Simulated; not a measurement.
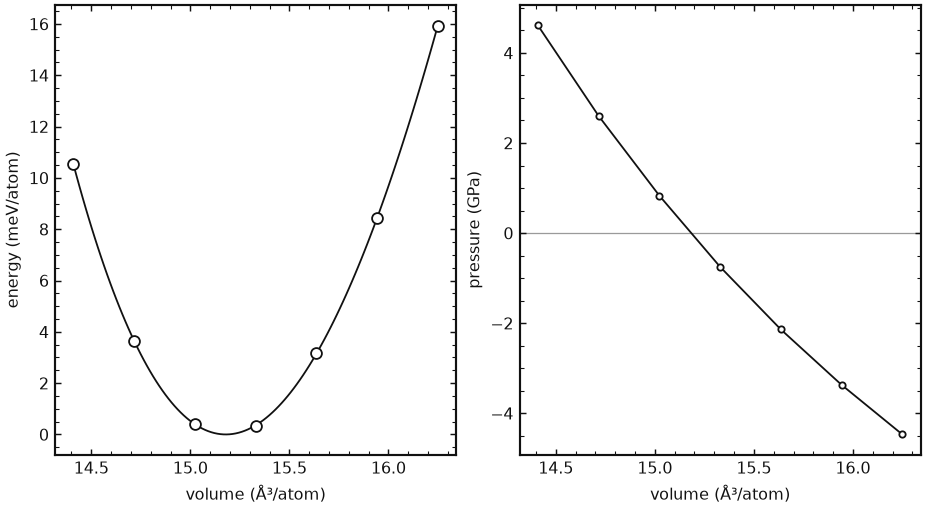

Plotted: energy and pressure against volume for Zn, space group P6_3/mmc (No. 194).

The given structure:
```cif
data_structure
_symmetry_space_group_name_H-M 'P 1'
_symmetry_Int_Tables_number 1
_cell_length_a 2.6700
_cell_length_b 2.6700
_cell_length_c 4.9660
_cell_angle_alpha 90.000
_cell_angle_beta 90.000
_cell_angle_gamma 120.000
_cell_volume 30.66
loop_
_atom_site_label
_atom_site_type_symbol
_atom_site_fract_x
_atom_site_fract_y
_atom_site_fract_z
_atom_site_occupancy
Zn1 Zn 0.66667 0.33333 0.75000 1
Zn2 Zn 0.33333 0.66667 0.25000 1
```

How it was computed, with an electronic-structure code: plane-wave DFT, no spin polarisation; energies at scaled volumes of the given cell, shape and fractions fixed, counted from the fit's minimum, third-order Birch-Murnaghan fit. Level: PBE0.

| setting | value |
| --- | --- |
| k mesh | 8×8×4 |
| occupations | Fermi–Dirac |
| smearing width | 0.05 eV |
| potentials | built-in PAW |
| wave cutoff | 420 eV |
| density cutoff | 1680 eV |

Give the fitted equation-of-state parameters.

Answer. A third-order Birch–Murnaghan fit gives V0 = 15.18 Å³/atom, B0 = 77.8 GPa and B′ = 5.1.

Read off the course of the pressure.

Answer. It falls from 4.61 GPa at volume 14.41 Å³/atom to −4.47 GPa at 16.25 Å³/atom, and changes sign near 15.18 Å³/atom.

Limits of the calculation: coarse k mesh; the atomic fractions, and in a volume scan the shape, are frozen while scaling, which makes layered, chain and framework solids too stiff.

A run of the PBE0 equation of state behind this (2 atoms in its input) took 2.7 min of wall time on 2 threads of AMD EPYC 7R13 (Zen 3). The host was shared, so the time is rough. The program was a development build.
